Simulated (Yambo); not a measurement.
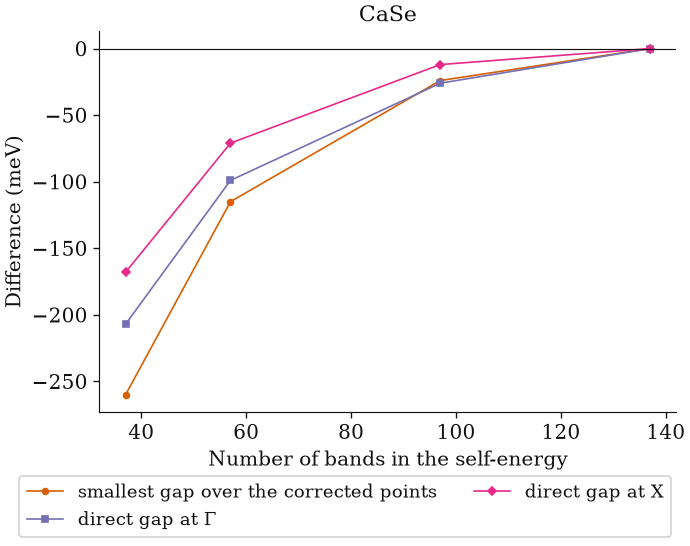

G0W0 gaps of rocksalt CaSe, space group Fm-3m, 2 atoms in the primitive cell (cubic a = 5.912 Å) as the number of bands in the self-energy is raised, all else fixed. The plot shows differences from the last run. Method: LDA, PseudoDojo 0.4.1 SR LDA stringent, no spin polarisation, no spin-orbit coupling, 4×4×4 k mesh, 1415 eV cutoff, fixed occupations (Yambo); in the last run, G0W0 with frequency dependence of W plasmon pole, bands in the response 137, bands in the self-energy 137, cutoff of the response matrix 12 Ry and cutoff of exchange and Vxc 104 Ry.

How well are these gaps converged with the number of bands in the self-energy?

The smallest gap over the corrected points starts −260 meV from the last run and still moves by 24 meV in the last step, from 97 to 137. The direct gap at Γ starts −207 meV from the last run and still moves by 26 meV in the last step, from 97 to 137. The direct gap at X starts −168 meV from the last run and still moves by 12 meV in the last step, from 97 to 137. This holds at the response cutoff of these runs; a larger one needs more bands.

```
number of bands in the self-energy  smallest gap over the corrected points (eV)  direct gap at Γ (eV)  direct gap at X (eV)
                                37                                        3.082                 4.140                 4.272
                                57                                        3.227                 4.248                 4.369
                                97                                        3.318                 4.321                 4.428
                               137                                        3.342                 4.347                 4.440
```

The k mesh is coarse (spacing up to 0.46 Å⁻¹), so the values aren't converged. Spin-orbit coupling is left out, which matters for Se. The settings that aren't varied aren't converged either.

Cost: 4 timed runs behind this (inputs of 2 atoms) took 68 s to 3.7 min of wall time each, on one thread of Arm Neoverse V1. The hosts were shared, so the times are rough. The ground-state runs before Yambo's aren't counted.
